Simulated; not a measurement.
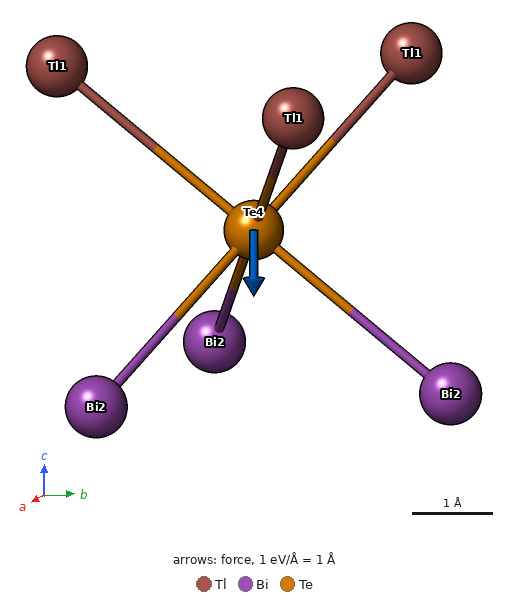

Starting geometry of solid TlBiTe₂ (set up in R-3m) with the computed forces as blue arrows. A ball-and-stick model of the atoms within 4.2 Å of the atom that moves most (axes of the conventional cell (3 times the calculation's cell)), seen slightly off an axis. Lengths and directions refer to the drawn axes.

All numbers below come from DFT, PBE, plane-wave PAW, default files, scalar-relativistic.

The input:
```yaml
crystal:
  lattice:
    - [2.2633326792, 1.3067357316, 7.7058812461]
    - [-2.2633326792, 1.3067357316, 7.7058812461]
    - [0.0, -2.6134714632, 7.7058812461]
  atoms:
    - { symbol: Tl, position: [0.0, 0.0, 0.0] }
    - { symbol: Bi, position: [0.5, 0.5, 0.5] }
    - { symbol: Te, position: [0.75, 0.75, 0.75] }
    - { symbol: Te, position: [0.25, 0.25, 0.25] }
kpoints:
  mp_grid: { grid: [5, 5, 5] }
scf:
  occupations: { method: fermi_dirac, width: 0.02 }
hamiltonian:
  xc: pbe
  pseudopotentials: { kind: paw }
output:
  forces: true
  stress: true
  populations: true
  efg: { quadrupole_moments_barn: { Bi: -0.516 }, contact_densities: true }
relax:
  f_tol: 0.02
  max_steps: 60
```

Run as
```bash
dft run input.yaml --threads 4 --pin off --max-ram 8192MiB --backend cpu --events-out ev --progress --plain --runs-dir out
```

What follows when this structure is relaxed?

Answer. It isn't relaxed: the largest force vector, on Te atoms, is 0.86 eV/Å. The atoms end up moving mostly along the starting forces (cosine between the two patterns 1.00). The energy falls by 36.5 meV per atom in 2 accepted moves (3 points after the start). Largest force component: 0.86 eV/Å at the start, 0.0086 eV/Å at the end. 1 step only repeated the SCF at the same geometry. The largest moves, 0.16 Å, are those of Te3 and Te4. Te4 goes along −c. Bi and Tl stay in place. The cell doesn't change. Near-neighbour distances that change, for instance: Tl1–Te4 3.247 → 3.346 Å, Bi2–Te4 3.247 → 3.153 Å. Among the angles between lasting bonds that change: Tl1–Te4–Bi2 180.0° → 175.4°, Bi2–Te4–Bi2 88.4° → 91.8°, Tl1–Te4–Tl1 88.4° → 85.1°. The space group stays R-3m (No. 166). The run took about 16 core-seconds on a shared host.
